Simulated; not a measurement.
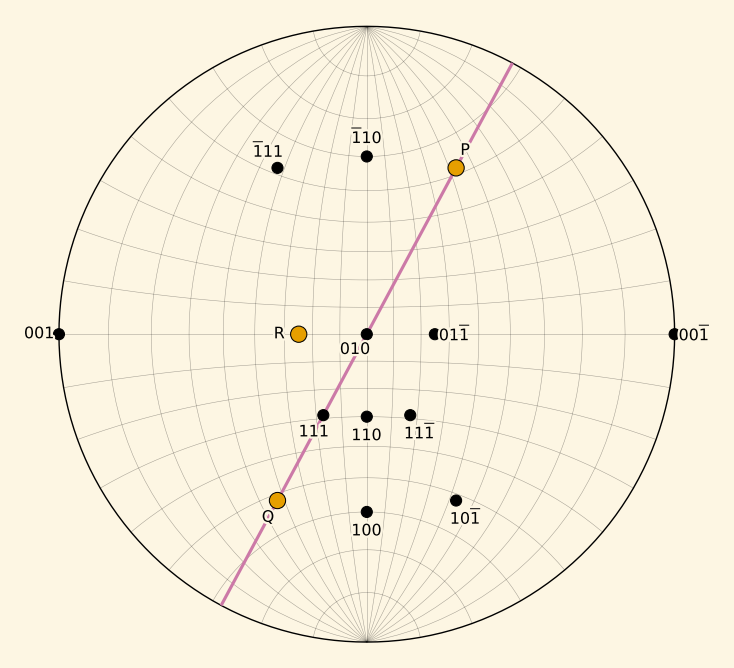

Stereographic projection of plane normals (upper hemisphere) centred on (0 1 0). Crystal: NbN, coordinates from a relaxation with the program, DFT PBEsol, scalar-relativistic, plane waves, PAW. Symmetry computed with spglib at a tolerance of 0.002 Å; standard conventional cell.

a = 2.958 Å, b = 2.958 Å, c = 5.509 Å, α = 90.00°, β = 90.00°, γ = 120.00°.

Q: Index the poles marked P, Q, R.

A: P is (−1 1 −1), in four indices (−1 1 0 −1), 63.0° from the centre; Q is (1 0 1), in four indices (1 0 −1 1), 63.0° from the centre; R is (0 1 1), in four indices (0 1 −1 1), 24.9° from the centre.

Q: Which zone does the coloured great circle trace?

A: The zone [1 0 −1]: its poles satisfy h − l = 0.

Q: What is the angle between the normals of (−1 1 1) and (0 1 0), and what are their d_hkl = 1/|g|?

A: 63.0°; d = 2.323 Å and 2.562 Å.

A run of the PBEsol cell relaxation behind this (4 atoms in its input) took 57 s on one thread of Arm Neoverse V2, with a peak memory of 0.42 GiB. The host was shared, and the program was a development build.
